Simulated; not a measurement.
Geometry relaxation, with input and output: Al₆P₆H (charge +1) (part 1 of 2)

- system: Al₆P₆H (defect cell, 13 atoms in the cell, total charge +1)
- method: DFT PBE, scalar-relativistic, plane waves, PAW, PAW set soft_1, no spin polarisation

The structure derives from an entry of the Crystallography Open Database.

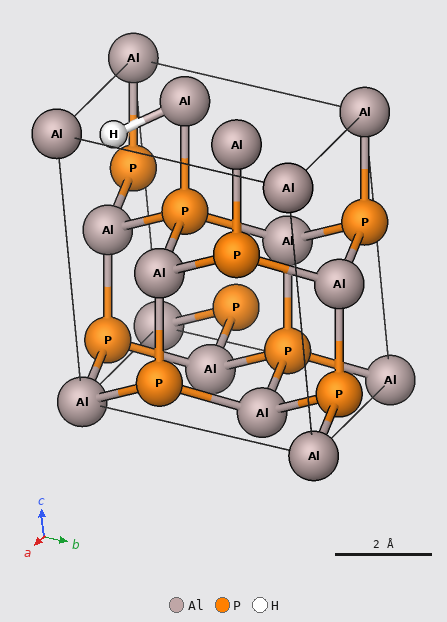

**Figure 1.** The input geometry (ball-and-stick view of the cell of the calculation, seen slightly off an axis).

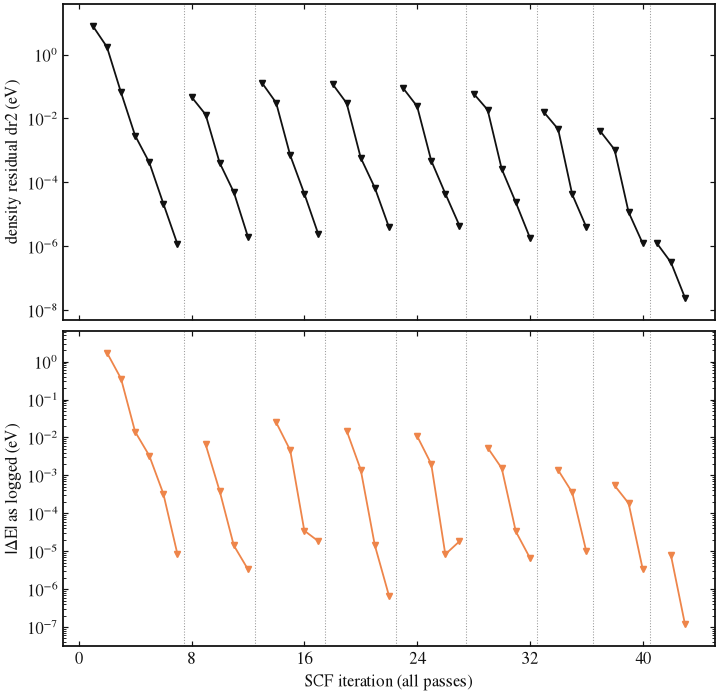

**Figure 2.** Convergence of the self-consistent field: density residual dr2 and size of the energy change against the SCF iteration. The dotted lines part the SCF passes of the relaxation: geometry steps, rejected trials and re-solves on a re-selected basis. The 9 passes take 3 to 7 iterations each, 43 in all.

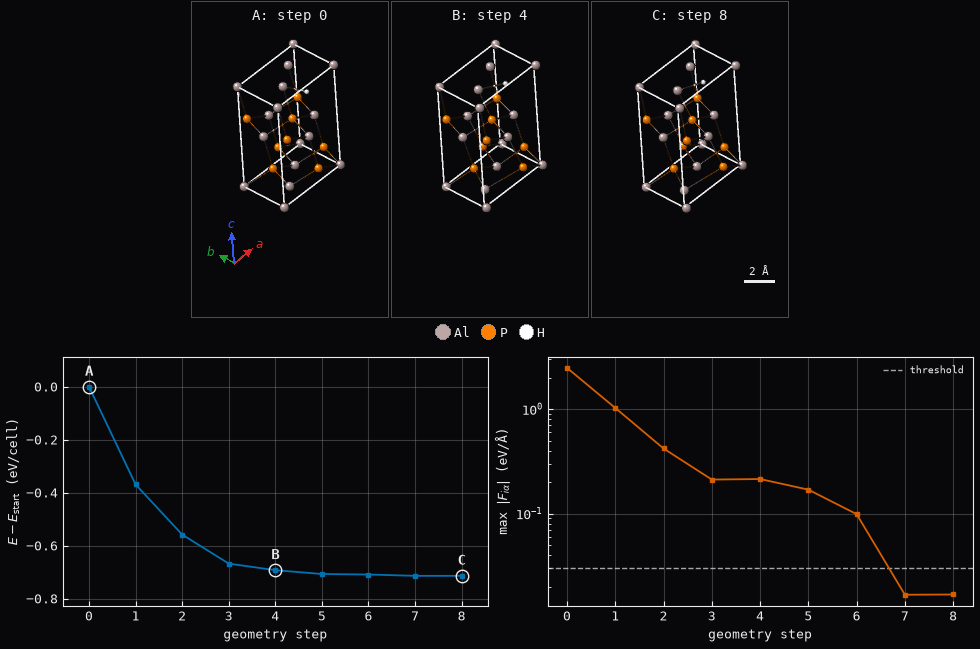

**Figure 3.** Frames of the relaxation (ball-and-stick view of the cell of the calculation, seen slightly off an axis) above the curves, on which the letters mark them (the first geometry is step 0 here and step 1 in the log).

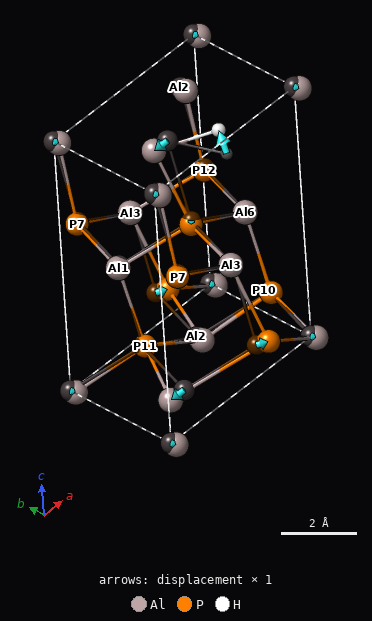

**Figure 4.** Start (faint) and end (solid) with the displacements as teal arrows, at true length (ball-and-stick view of the cell of the calculation, seen slightly off an axis). Over 8 geometry steps the energy falls by 0.714 eV per cell of the calculation. The largest force component goes from 2.5 to 0.017 eV/Å. The atom that moves furthest is H13 (0.67 Å). By element the largest moves are H 0.67 Å, Al 0.47 Å, P 0.35 Å. The lattice vectors keep their values. Among the contacts that change: Al5–P8 2.384 → 3.194 Å, Al5–H13 1.653 → 1.866 Å, P8–H13 1.653 → 1.445 Å, Al5–P10 2.384 → 2.312 Å. Near contacts open: Al5–P8 (2.38 → 3.19 Å). Among the angles that change: Al5–H13–P8 92.3° → 149.2°, Al3–P8–H13 151.8° → 116.6°, P8–Al5–H13 43.8° → 13.4°. (Atoms are counted from 1 in the order of the input.)

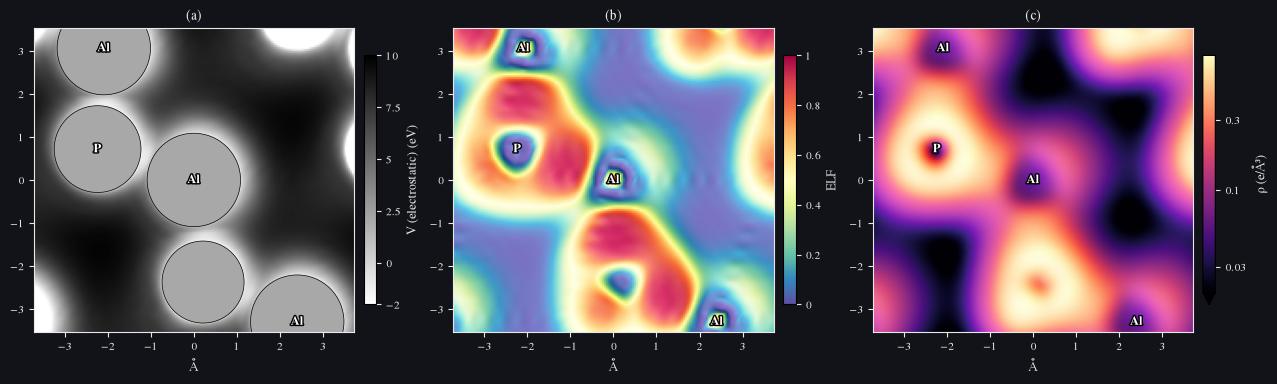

**Figure 5.** (a) electrostatic potential (local pseudopotential plus Hartree) felt by an electron; (b) ELF; (c) valence electron density on the (010) plane of the calculation cell. Grey discs, where drawn, cover atomic cores. Al–P (2.35 Å): the density is about 0.52 e/Å³ at the midpoint; the ELF peaks at about 0.95 between the atoms, which marks a covalent bond. Away from the nuclei the density in this plane falls to 0.02 e/Å³ at its lowest. Outside the cores the potential energy rises away from the atoms and is highest about 2.3 Å from the nearest atoms; outside the discs it spans about 12 eV, and its zero is arbitrary. In a PAW calculation such maps are meaningful between the atoms, not at the nuclei.

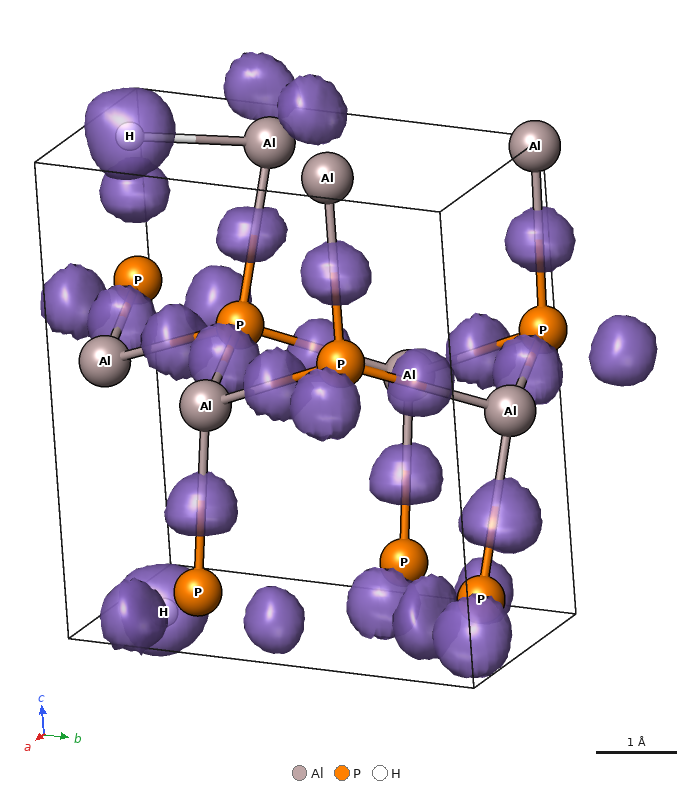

**Figure 6.** Isosurface of the electron localisation function at 0.9 (purple), seen slightly off an axis. Only the valence region is drawn (cores and ρ < 0.01 e/Å³ removed). Sticks mark near contacts. The outline is the calculation cell. Values along some short contacts: Al–H (1.87 Å): the ELF climbs to about 1 towards the hydrogen.

The input and output of the run follow.

Input file:
```yaml
crystal:
  lattice:
    - [-5.5065207324, -2.7532603662, 2.7532603662]
    - [-2.7532603662, 2.7532603662, 5.5065207324]
    - [-5.5065207324, 2.7532603662, -2.7532603662]
  atoms:
    - { symbol: Al, position: [0.1666666667, 0.6666666667, 0.5] }
    - { symbol: Al, position: [0.6666666667, 0.6666666667, 0.0] }
    - { symbol: Al, position: [0.5, 0.0, 0.5] }
    - { symbol: Al, position: [0.0, 0.0, 0.0] }
    - { symbol: Al, position: [0.3333333333, 0.3333333333, 0.0] }
    - { symbol: Al, position: [0.8333333333, 0.3333333333, 0.5] }
    - { symbol: P, position: [0.125, 1.0, 0.625] }
    - { symbol: P, position: [0.625, 1.0, 0.125] }
    - { symbol: P, position: [0.4583333333, 0.3333333333, 0.625] }
    - { symbol: P, position: [0.9583333333, 0.3333333333, 0.125] }
    - { symbol: P, position: [0.2916666667, 0.6666666667, 0.125] }
    - { symbol: P, position: [0.7916666667, 0.6666666667, 0.625] }
    - { symbol: H, position: [0.5717833215, 0.0925650929, -0.1041563543] }
total_charge: 1
basis:
  ecutwfc: 420
kpoints:
  mp_grid: { grid: [4, 4, 4] }
hamiltonian:
  xc: pbe
  pseudopotentials: { kind: paw, paw: { folder: soft_1 } }
scf:
  occupations: { method: gaussian, width: 0.05 }
output:
  forces: true
  stress: true
  eigenvalues: true
  write_density: true
  write_potential: true
  elf: true
  volumetric_format: npy
relax:
  adjacent_minimum: "off"
  f_tol: 0.03
  max_steps: 40
```

Run as:
```bash
dft run input.yaml --threads 4 --pin off --max-ram 8192MiB --backend cpu --events-out ev --progress --plain --runs-dir out
```

Output:
```
Warning: output.stress: scf.convergence.dr2_threshold = 1e-7 eV (the SCF's general default) is looser than the 1.3e-9 eV advised for a printed stress (1e-10 eV for each atom of the cell: 13). What an SCF threshold leaves in a stress goes as its square root, and in the free energy as the threshold itself, and one threshold admits the most on a small cell: of the crystals measured, under no hybrid functional and no lock of the moments, on runs that ended without the residual-converged pass, on stresses that held no estimate of that error, the worst erred by over 100 MPa in a component at 1e-7 eV an atom and by under 5 at 1e-10. Every solve of this run answers to scf.convergence.dr2_threshold, and the tensor of one is reported: a single SCF on the reported geometry and on this run's grids (its basis.xc_grid and basis.ecutrho_ratio typed), with scf.convergence.dr2_threshold at 1.3e-9 eV or tighter, prints it and tightens no other solve. Else set scf.convergence.dr2_threshold to 1.3e-9 eV or tighter. The threshold is an SCF's pass mark: one that does not reach it within its budget of iterations ends unconverged, or closes short of it on a stop that the run arms, and scf.convergence.dr2_threshold's page says what that costs each kind of run
Engine: dft, aarch64-unknown-linux-gnu
Pseudopotentials: kind: paw
Pseudopotential: Al, paw, valence charge 3, recommended cutoff 420 eV (normal), [file]
Pseudopotential: P, paw, valence charge 5, recommended cutoff 420 eV (normal), [file]
Pseudopotential: H, paw, valence charge 1, recommended cutoff 420 eV (normal), [file]
Functional definition: PBE
  parameter kappa = 0.804
  parameter beta = 0.06672455060314922
  exchange = pbe_x(kappa = kappa, mu = beta*pi^2/3)
  correlation = pbe_c(beta = beta)
Crystal: 13 atoms, lattice volume = 250.451 Å³
Basis set: ecut = 420 eV, 4925 PW (Γ), exchange–correlation on 96×96×96 points (8 copies of the dense FFT grid, shifted against one another)
Bands: 37, of which v1, the nominal top of the filled ones, is band 24 counted from 1 (23 counted from 0)
Symmetry: 1 space group operations
Space group: P1 (ITA 1), of the structure as read, at distance tolerance 6.3e-5 Å
k-points: 36 of 64 (time reversal used)
Non-local potential: Al, projectors of the file, l = 0: 2, l = 1: 2, l = 2: 1
Non-local potential: P, projectors of the file, l = 0: 2, l = 1: 2, l = 2: 1
Non-local potential: H, projectors of the file, l = 0: 2, l = 1: 1
PAW form: soft (Blöchl's): semilocal exchange-correlation on the pseudo side does not see the compensation charge
PAW one-centre angular grid: Al, 110 points (default); XC on 64 Gauss nodes
PAW one-centre angular grid: P, 110 points (default); XC on 64 Gauss nodes
PAW one-centre angular grid: H, 110 points (default); XC on 64 Gauss nodes
Initial density: superposition of atomic densities (chi_scale 0.1, normalization cell, long waves kept (reshape's long-wave potential 0.01 eV rms))
Initial wavefunctions: pseudopotential atomic-orbital guess
Functional: x = pbe(κ = 0.804, μ = 0.2195149727645171), c = pbe(β = 0.06672455060314922)
SCF iter   1: F=—  HF=-7788.510284 eV  |F-HF|=—  |Δ(HF+E_count)|=         —  Δρ=4.69e-2  dr2=7.87e0  ethr=3.10e-3  ⟨swp⟩=8.7  Hψ=8201  notcnv=0  defer=65
preconditioner: auto → Resta (q_TF=auto, 2.072 Å⁻¹)  ε∞=4.4  [insulator: Δε(μ)=1.579 eV  Ē_g=8.788 eV  σ=0.050 eV  W_gap=1.00  n_scr=38 (ndim 8)  ℏωp=16.3 eV  f_vac=0.000  D(μ)=0.00/eV (n_scr^D=0)  ε∞_Penn≈4.4]
SCF iter   2: F=—  HF=-7786.777238 eV  |F-HF|=—  |Δ(HF+E_count)|=    1.73e0  Δρ=2.45e-2  dr2=1.74e0  ethr=3.10e-3  ⟨swp⟩=2.9  Hψ=2794  notcnv=0  defer=211
SCF iter   3: F=—  HF=-7786.419874 eV  |F-HF|=—  |Δ(HF+E_count)|=   3.57e-1  Δρ=4.69e-3  dr2=6.55e-2  ethr=3.10e-3  ⟨swp⟩=3.0  Hψ=2238  notcnv=0  defer=211
SCF iter   4: F=—  HF=-7786.434049 eV  |F-HF|=—  |Δ(HF+E_count)|=   1.42e-2  Δρ=9.43e-4  dr2=2.92e-3  ethr=1.36e-4  ⟨swp⟩=3.3  Hψ=2214  notcnv=0  defer=211
SCF iter   5: F=—  HF=-7786.437391 eV  |F-HF|=—  |Δ(HF+E_count)|=   3.34e-3  Δρ=3.15e-4  dr2=4.26e-4  ethr=6.08e-6  ⟨swp⟩=2.0  Hψ=2179  notcnv=0  defer=211
SCF iter   6: F=—  HF=-7786.437723 eV  |F-HF|=—  |Δ(HF+E_count)|=   3.31e-4  Δρ=7.35e-5  dr2=2.18e-5  ethr=8.88e-7  ⟨swp⟩=2.0  Hψ=1985  notcnv=0  defer=211
SCF iter   7: F=-7786.437731 eV  HF=-7786.437731 eV  |F-HF|=1.39e-7  |Δ(HF+E_count)|=   8.48e-6  Δρ=1.72e-5  dr2=1.18e-6  ethr=4.55e-8  ⟨swp⟩=25.4  Hψ=16674  notcnv=0
SCF 1 converged in 7 iterations: F = -7786.437731 eV  dr2 = 1.18e-6
  greatest PAW one-centre occupation: 0.777 electrons in one spin orbital (limit 2), on the P atom at site 7 (counted from 0), in its partial waves of l = 0
relax step   1: F+E_penalty+E_count = -7786.43773116 eV  Δ(F+E_penalty+E_count) = +0.000e0 eV  max|allowed force component| = 2.480e0 eV/Å  Δτ_max = 0.0000 Å  (7 SCF iters, dr2 threshold 2.25e-5 eV, accepted)
Initial density: handed on by an earlier stage of this run
Initial wavefunctions: those handed on with the density
iter 1 solved again at ethr=9.98e-5 eV; its pass at ethr=3.10e-3 eV (dr2=4.79e-2 eV) is discarded
SCF iter   1: F=—  HF=-7786.813661 eV  |F-HF|=—  |Δ(HF+E_count)|=         —  Δρ=4.43e-3  dr2=4.73e-2  ethr=9.98e-5  ⟨swp⟩=2.0  Hψ=5988  notcnv=0  defer=212
preconditioner: auto → Resta (q_TF=auto, 2.072 Å⁻¹)  ε∞=4.7  [insulator: Δε(μ)=1.307 eV  Ē_g=8.504 eV  σ=0.050 eV  W_gap=1.00  n_scr=38 (ndim 8)  ℏωp=16.3 eV  f_vac=0.000  D(μ)=0.00/eV (n_scr^D=0)  ε∞_Penn≈4.7]
SCF iter   2: F=—  HF=-7786.807082 eV  |F-HF|=—  |Δ(HF+E_count)|=   6.58e-3  Δρ=2.44e-3  dr2=1.33e-2  ethr=9.86e-5  ⟨swp⟩=1.4  Hψ=1344  notcnv=0  defer=212
SCF iter   3: F=—  HF=-7786.806699 eV  |F-HF|=—  |Δ(HF+E_count)|=   3.83e-4  Δρ=3.38e-4  dr2=4.07e-4  ethr=2.77e-5  ⟨swp⟩=2.5  Hψ=1972  notcnv=0  defer=212
SCF iter   4: F=—  HF=-7786.806713 eV  |F-HF|=—  |Δ(HF+E_count)|=   1.42e-5  Δρ=1.06e-4  dr2=4.94e-5  ethr=2.08e-7  ⟨swp⟩=22.6  Hψ=15369  notcnv=0
SCF iter   5: F=-7786.806711 eV  HF=-7786.806710 eV  |F-HF|=1.18e-6  |Δ(HF+E_count)|=   3.35e-6  Δρ=2.25e-5  dr2=2.00e-6  ethr=1.03e-7  ⟨swp⟩=15.2  Hψ=13275  notcnv=0
SCF 2 converged in 5 iterations: F = -7786.806711 eV  dr2 = 2.00e-6
  Residual-converged pass: ⟨swp⟩=1.0  Hψ=1477  notcnv=0  max |occ|·‖R‖ = 7.0e-9 eV (tolerance 1.0e-8 eV)  dr2=2.00e-6  dr2_onsite=1.54e-8  max |Δocc| = 1.3e-82
  greatest PAW one-centre occupation: 0.776 electrons in one spin orbital (limit 2), on the P atom at site 7 (counted from 0), in its partial waves of l = 0
relax step   2: F+E_penalty+E_count = -7786.80671129 eV  Δ(F+E_penalty+E_count) = -3.690e-1 eV  max|allowed force component| = 1.025e0 eV/Å  Δτ_max = 0.1132 Å  (5 SCF iters, dr2 threshold 1.00e-4 eV, accepted)
SCF iter   1: F=—  HF=-7787.025596 eV  |F-HF|=—  |Δ(HF+E_count)|=         —  Δρ=7.49e-3  dr2=1.30e-1  ethr=1.50e-3  ⟨swp⟩=4.0  Hψ=4036  notcnv=0  defer=214
preconditioner: auto → Resta (q_TF=auto, 2.072 Å⁻¹)  ε∞=4.6  [insulator: Δε(μ)=1.533 eV  Ē_g=8.541 eV  σ=0.050 eV  W_gap=1.00  n_scr=38 (ndim 8)  ℏωp=16.3 eV  f_vac=0.000  D(μ)=0.00/eV (n_scr^D=0)  ε∞_Penn≈4.6]
SCF iter   2: F=—  HF=-7787.000504 eV  |F-HF|=—  |Δ(HF+E_count)|=   2.51e-2  Δρ=4.00e-3  dr2=3.12e-2  ethr=2.70e-4  ⟨swp⟩=2.1  Hψ=2280  notcnv=0  defer=214
SCF iter   3: F=—  HF=-7786.995900 eV  |F-HF|=—  |Δ(HF+E_count)|=   4.60e-3  Δρ=4.77e-4  dr2=7.03e-4  ethr=6.50e-5  ⟨swp⟩=2.5  Hψ=2041  notcnv=0  defer=214
SCF iter   4: F=—  HF=-7786.995865 eV  |F-HF|=—  |Δ(HF+E_count)|=   3.49e-5  Δρ=1.38e-4  dr2=4.45e-5  ethr=1.37e-7  ⟨swp⟩=23.6  Hψ=15924  notcnv=0
SCF iter   5: F=-7786.995885 eV  HF=-7786.995884 eV  |F-HF|=1.11e-6  |Δ(HF+E_count)|=   1.83e-5  Δρ=2.67e-5  dr2=2.35e-6  ethr=9.26e-8  ⟨swp⟩=15.3  Hψ=11871  notcnv=0
SCF 3 converged in 5 iterations: F = -7786.995885 eV  dr2 = 2.35e-6
relax step   3: F+E_penalty+E_count = -7786.99588478 eV  Δ(F+E_penalty+E_count) = -1.892e-1 eV  max|allowed force component| = 4.197e-1 eV/Å  Δτ_max = 0.1806 Å  (5 SCF iters, dr2 threshold 6.57e-5 eV, accepted)
iter 1 solved again at ethr=2.45e-4 eV; its pass at ethr=3.10e-3 eV (dr2=1.18e-1 eV) is discarded
SCF iter   1: F=—  HF=-7787.122160 eV  |F-HF|=—  |Δ(HF+E_count)|=         —  Δρ=7.51e-3  dr2=1.20e-1  ethr=2.45e-4  ⟨swp⟩=1.5  Hψ=6172  notcnv=0  defer=220
preconditioner: auto → Resta (q_TF=auto, 2.072 Å⁻¹)  ε∞=4.6  [insulator: Δε(μ)=1.613 eV  Ē_g=8.550 eV  σ=0.050 eV  W_gap=1.00  n_scr=38 (ndim 8)  ℏωp=16.3 eV  f_vac=0.000  D(μ)=0.00/eV (n_scr^D=0)  ε∞_Penn≈4.6]
SCF iter   2: F=—  HF=-7787.106916 eV  |F-HF|=—  |Δ(HF+E_count)|=   1.52e-2  Δρ=4.00e-3  dr2=3.03e-2  ethr=2.45e-4  ⟨swp⟩=2.0  Hψ=1336  notcnv=0  defer=220
SCF iter   3: F=—  HF=-7787.105494 eV  |F-HF|=—  |Δ(HF+E_count)|=   1.42e-3  Δρ=4.61e-4  dr2=5.92e-4  ethr=6.31e-5  ⟨swp⟩=2.0  Hψ=1920  notcnv=0  defer=220
SCF iter   4: F=—  HF=-7787.105509 eV  |F-HF|=—  |Δ(HF+E_count)|=   1.44e-5  Δρ=1.22e-4  dr2=6.79e-5  ethr=1.23e-6  ⟨swp⟩=2.0  Hψ=2153  notcnv=0  defer=220
SCF iter   5: F=-7787.105512 eV  HF=-7787.105509 eV  |F-HF|=2.17e-6  |Δ(HF+E_count)|=   6.80e-7  Δρ=3.58e-5  dr2=4.00e-6  ethr=6.15e-8  ⟨swp⟩=23.8  Hψ=16174  notcnv=0
SCF 4 converged in 5 iterations: F = -7787.105512 eV  dr2 = 4.00e-6
  greatest PAW one-centre occupation: 0.780 electrons in one spin orbital (limit 2), on the P atom at site 7 (counted from 0), in its partial waves of l = 0
relax step   4: F+E_penalty+E_count = -7787.10551153 eV  Δ(F+E_penalty+E_count) = -1.096e-1 eV  max|allowed force component| = 2.116e-1 eV/Å  Δτ_max = 0.2000 Å  (5 SCF iters, dr2 threshold 2.95e-5 eV, accepted)
SCF iter   1: F=—  HF=-7787.143221 eV  |F-HF|=—  |Δ(HF+E_count)|=         —  Δρ=6.95e-3  dr2=9.00e-2  ethr=1.96e-3  ⟨swp⟩=4.0  Hψ=4020  notcnv=0  defer=221
preconditioner: auto → Resta (q_TF=auto, 2.072 Å⁻¹)  ε∞=4.6  [insulator: Δε(μ)=1.627 eV  Ē_g=8.560 eV  σ=0.050 eV  W_gap=1.00  n_scr=38 (ndim 8)  ℏωp=16.3 eV  f_vac=0.000  D(μ)=0.00/eV (n_scr^D=0)  ε∞_Penn≈4.6]
SCF iter   2: F=—  HF=-7787.132289 eV  |F-HF|=—  |Δ(HF+E_count)|=   1.09e-2  Δρ=3.77e-3  dr2=2.41e-2  ethr=1.88e-4  ⟨swp⟩=1.7  Hψ=1681  notcnv=0  defer=221
SCF iter   3: F=—  HF=-7787.130285 eV  |F-HF|=—  |Δ(HF+E_count)|=   2.00e-3  Δρ=3.63e-4  dr2=4.82e-4  ethr=5.01e-5  ⟨swp⟩=2.0  Hψ=1823  notcnv=0  defer=221
SCF iter   4: F=—  HF=-7787.130293 eV  |F-HF|=—  |Δ(HF+E_count)|=   8.28e-6  Δρ=1.10e-4  dr2=4.46e-5  ethr=1.00e-6  ⟨swp⟩=2.3  Hψ=1936  notcnv=0  defer=221
SCF iter   5: F=-7787.130313 eV  HF=-7787.130312 eV  |F-HF|=1.65e-6  |Δ(HF+E_count)|=   1.82e-5  Δρ=3.12e-5  dr2=4.47e-6  ethr=1.56e-8  ⟨swp⟩=24.7  Hψ=16356  notcnv=0
SCF 5 converged in 5 iterations: F = -7787.130313 eV  dr2 = 4.47e-6
  Residual-converged pass: ⟨swp⟩=1.1  Hψ=1479  notcnv=0  max |occ|·‖R‖ = 7.0e-9 eV (tolerance 1.0e-8 eV)  dr2=4.47e-6  dr2_onsite=6.88e-8  max |Δocc| = 4.9e-128
  greatest PAW one-centre occupation: 0.782 electrons in one spin orbital (limit 2), on the P atom at site 7 (counted from 0), in its partial waves of l = 0
relax step   5: F+E_penalty+E_count = -7787.13031335 eV  Δ(F+E_penalty+E_count) = -2.480e-2 eV  max|allowed force component| = 2.142e-1 eV/Å  Δτ_max = 0.2000 Å  (5 SCF iters, dr2 threshold 7.50e-6 eV, accepted)
```

The PBE relaxation behind this (13 atoms in its input) took 2.4 min (wall time) on 4 threads of Arm Neoverse N1, with a peak memory of 0.68 GiB. The host was shared with other jobs. The program was a development build.
